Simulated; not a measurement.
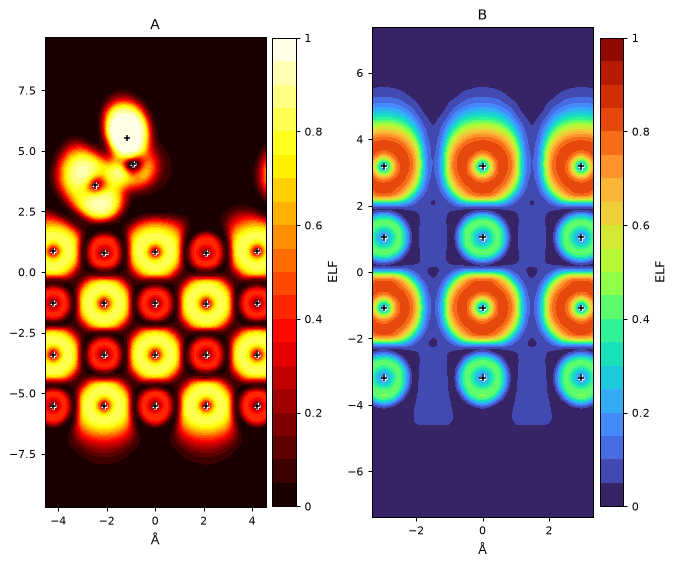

The ELF of 2 systems, each on a plane through atoms (crosses mark nuclei in the plane).

Computed with DFT PBE+D3(BJ), scalar-relativistic, plane waves, PAW.

System 1: MgO (slab), the (100) plane of the calculation cell, a cut from vacuum to vacuum. Relaxed with some atoms or directions held in place (force components of up to 0.5 eV/Å remain).

```yaml
crystal:
  lattice:
    - [5.95062, 0.00000, 0.00000]
    - [0.00000, 5.95062, 0.00000]
    - [0.00000, 0.00000, 22.31158]
  atoms:
    - { symbol: Mg, position: [0.25000, 0.25000, 0.35856] }
    - { symbol: Mg, position: [0.25000, 0.75000, 0.35856] }
    - { symbol: Mg, position: [0.75000, 0.25000, 0.35856] }
    - { symbol: Mg, position: [0.75000, 0.75000, 0.35856] }
    - { symbol: O, position: [0.50000, 0.50000, 0.35856] }
    - { symbol: O, position: [0.50000, 0.00000, 0.35856] }
    - { symbol: O, position: [0.00000, 0.50000, 0.35856] }
    - { symbol: O, position: [0.00000, 0.00000, 0.35856] }
    - { symbol: Mg, position: [0.50000, 0.50000, 0.45285] }
    - { symbol: Mg, position: [0.50000, 0.00000, 0.45285] }
    - { symbol: Mg, position: [0.00000, 0.50000, 0.45285] }
    - { symbol: Mg, position: [0.00000, 0.00000, 0.45285] }
    - { symbol: O, position: [0.75000, 0.75000, 0.45285] }
    - { symbol: O, position: [0.75000, 0.25000, 0.45285] }
    - { symbol: O, position: [0.25000, 0.75000, 0.45285] }
    - { symbol: O, position: [0.25000, 0.25000, 0.45285] }
    - { symbol: Mg, position: [0.75000, 0.75000, 0.54754] }
    - { symbol: Mg, position: [0.75000, 0.25000, 0.54754] }
    - { symbol: Mg, position: [0.25000, 0.75000, 0.54754] }
    - { symbol: Mg, position: [0.25000, 0.25000, 0.54754] }
    - { symbol: O, position: [0.00000, 0.00000, 0.54728] }
    - { symbol: O, position: [0.00000, 0.50000, 0.54728] }
    - { symbol: O, position: [0.50000, 0.00000, 0.54728] }
    - { symbol: O, position: [0.50000, 0.50000, 0.54728] }
    - { symbol: Mg, position: [0.00000, 0.00000, 0.64123] }
    - { symbol: Mg, position: [0.00000, 0.50000, 0.64123] }
    - { symbol: Mg, position: [0.50000, 0.00000, 0.64123] }
    - { symbol: Mg, position: [0.50000, 0.50000, 0.64123] }
    - { symbol: O, position: [0.25000, 0.25000, 0.64349] }
    - { symbol: O, position: [0.25000, 0.75000, 0.64349] }
    - { symbol: O, position: [0.75000, 0.25000, 0.64349] }
    - { symbol: O, position: [0.75000, 0.75000, 0.64349] }
```

System 2: Mg16HCCl3O16 (slab), the (110) plane of the calculation cell, a cut from vacuum to vacuum. Relaxed with some atoms or directions held in place (force components of up to 0.5 eV/Å remain).

Match each panel to its system.

Panel A is system 2, Mg16HCCl3O16: the plane holds Mg, O, C, Cl and H. C–H (1.09 Å): the ELF climbs to about 1 towards the hydrogen, as it does in any bond to H; an ordinary covalent bond to hydrogen. Panel B is system 1, MgO: the plane holds Mg and O. Mg–O (2.10 Å): the ELF peaks at about 0.85 in the valence shell of O, 0.7 Å from its nucleus, and is about 0.35 at the midpoint; a largely ionic contact.

Cost: of two timed runs behind this (PBE+D3(BJ) relaxation; inputs of 32 to 37 atoms), the shorter took 41 s of wall time and the longer 26 min, on 4 threads of Arm Neoverse V2 or Intel Xeon at 2.5 GHz (Skylake/Cascade Lake). Launch command: `dft run input.yaml --threads 4 --pin off --max-ram 10240MiB --backend cpu --events-out ev --progress --plain --runs-dir out`. The hosts were shared with other jobs. The program was a development build.
